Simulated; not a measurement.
## Electronic structure of LiB24N24 (cell with a defect) in real space

LiB24N24 (cell with a defect), 49 atoms, a = 8.34 Å, b = 8.70 Å, c = 8.70 Å, α = 120.00°, β = 90.00°, γ = 90.00°.

The program warned that a starting moment wasn't kept; spin-polarised.

The calculation used DFT PBE, scalar-relativistic, plane waves, PAW.

Core electrons are frozen (PAW), and the valence fields are smoothed inside the atomic spheres.

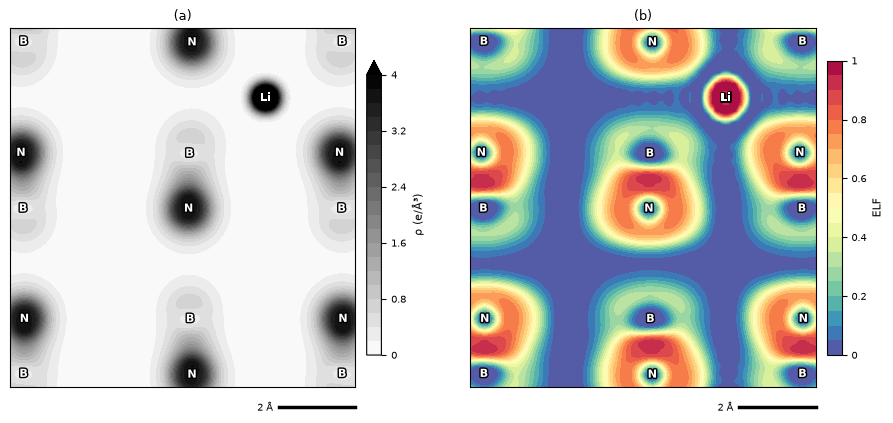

Figure 1. (a) valence pseudo-density; (b) electron localisation function on the (001) plane of the calculation cell.

Read the bonding off the picture.

The section cuts through B, N and Li sites. B–N (1.44 Å): ρ at the midpoint is about 1.8 e/Å³; the ELF peaks at about 0.95 between the atoms. Li–N (2.41 Å): the density is about 0.18 e/Å³ at the midpoint; the ELF peaks at about 0.80 in the valence shell of N, 0.7 Å from its nucleus, and is about 0.45 at the midpoint. Between the atoms the lowest density in this plane is 0.004 e/Å³. The ELF also peaks beside N, away from the bonds: lone-pair regions. The features right at Li lie inside the PAW spheres, where the map follows smoothed inner orbitals and isn't to be read closely.

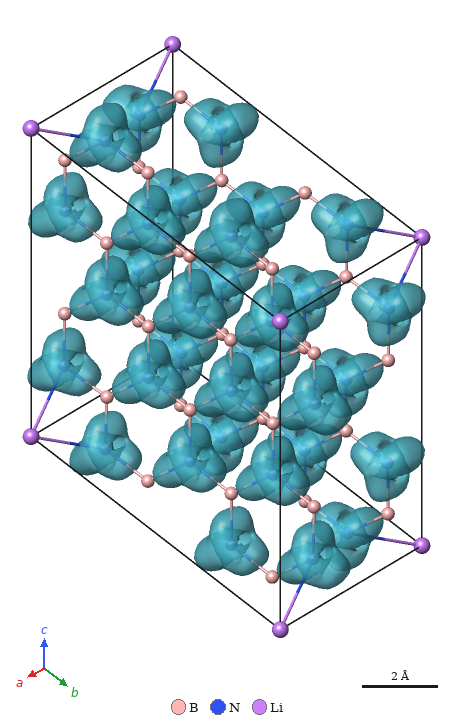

Figure 2. Isosurface of the electron localisation function at 0.75 (cyan), seen slightly off an axis. Core shells and regions of very low density are left out. Sticks mark near contacts.

What do the ELF domains correspond to?

At this value the surface marks out 24 regions on N in which the atom's valence shell and bonds are merged, counted in one cell of 49 atoms. Any copies at cell faces, edges or corners count once.

Metal or insulator at this level of theory?

It has no gap at the Fermi level in this calculation.

Time and hardware: the PBE relaxation behind this (49 atoms in its input) took 75 s (wall time) on 4 threads of Arm Neoverse V2, with a peak memory of 2 GiB. The command was `dft run input.yaml --threads 4 --pin off --max-ram 8192MiB --backend cpu --events-out ev --progress --plain --runs-dir out`. The host was shared, and the program was a development build.
